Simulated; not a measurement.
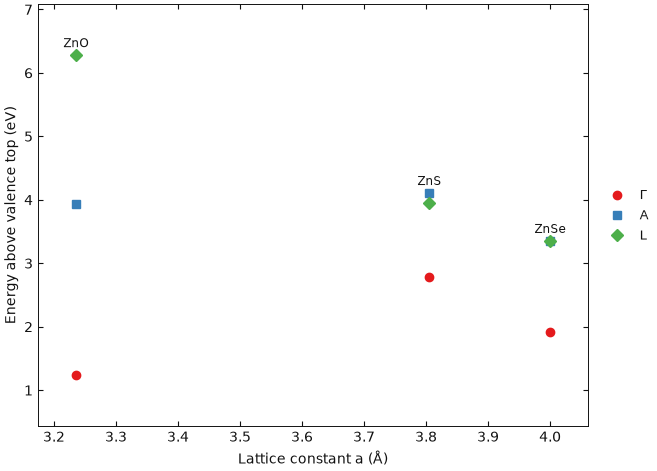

Lowest conduction level at each named k point, counted from the valence-band top at Γ, for three wurtzite crystals against the lattice constant, each in a cell relaxed with r2SCAN. All by the program with r2SCAN, without spin-orbit coupling, no moments; potentials: built-in PAW set.

Q: How does the value at Γ change from O to Se?

A: ZnO 1.24, ZnS 2.78 and ZnSe 1.92 eV: it doesn't move in one direction down the group.

Q: With the valence top at Γ, which of these have their lowest conduction level there too?

A: ZnO, ZnS and ZnSe (direct among these points).

| compound | a (Å) | k mesh | Γ (eV) | A (eV) | L (eV) |
| --- | --- | --- | --- | --- | --- |
| ZnO | 3.235 | 12×12×6 | 1.24 | 3.94 | 6.27 |
| ZnS | 3.805 | 12×12×4 | 2.78 | 4.10 | 3.96 |
| ZnSe | 4.000 | 12×12×4 | 1.92 | 3.35 | 3.34 |

The PAW data sets were made with another functional. LDA, GGA and most meta-GGA functionals understate gaps. The usual form of ZnS is zincblende, though both occur. ZnSe: spin-orbit coupling is left out, which matters for Se. The usual form of ZnSe is zincblende.

Cost: 3 timed runs behind this (r2SCAN single point; inputs of 4 atoms) took 7.2 to 46 s of wall time each, on 2 threads of Arm Neoverse N1 (where recorded). Launch command: `dft run input.yaml --threads 2 --pin off --max-ram 2211MiB --backend cpu --events-out ev --progress --plain --runs-dir out`. Some hosts were shared, and the program was a development build.
